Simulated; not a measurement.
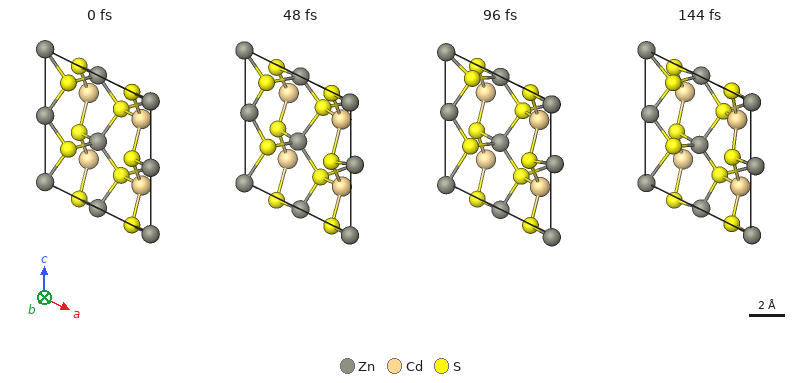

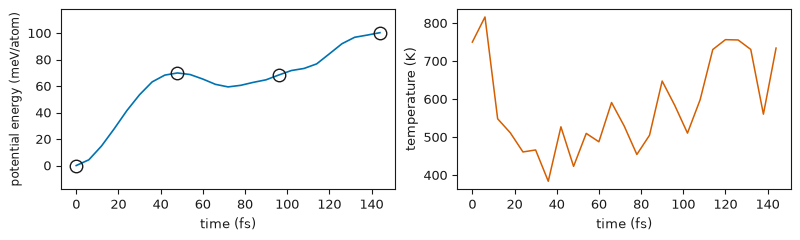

A Born-Oppenheimer molecular dynamics run of a 16-atom cell of ZnCdS$_{2}$ (set up in P3m1), 144 fs long. Frames and the history of the run. The picture is a ball-and-stick view of the simulation cell, seen along the b axis. Bonds to atoms that aren't drawn are left out.

These are results of DFT PBE, scalar-relativistic, plane waves, PAW, not measurements. Run with plane-wave cutoff 420 eV; k-point mesh 2 × 2 × 2; Fermi-Dirac smearing 0.0689 eV; volume 1.02 times that of the reference crystal; Langevin thermostat (NVT); set temperature 800 K; time step 6 fs; friction 0.02 per fs.

What happens in this trajectory?

Answer. The mean temperature in the second half is 623 K (standard deviation 104 K). The potential energy is still drifting at the end, so the run hasn't reached equilibrium. The potential energy in the second half lies on average 77.7 meV per atom above the first frame. The mean pressure there is 0.0 GPa. In the second half of the run the atoms are, in the root-mean-square, this far from where they began (common drift taken out): Zn 0.26 Å, Cd 0.25 Å, S 0.22 Å. The run lasts only 144 fs, too short to tell vibration from diffusion. The time step of 6 fs is long for the fastest vibrations here (lightest element sulfur).

The run took 3.6 min on 4 threads of Arm Neoverse N1, with other jobs on the host, peak memory 1.1 GiB.
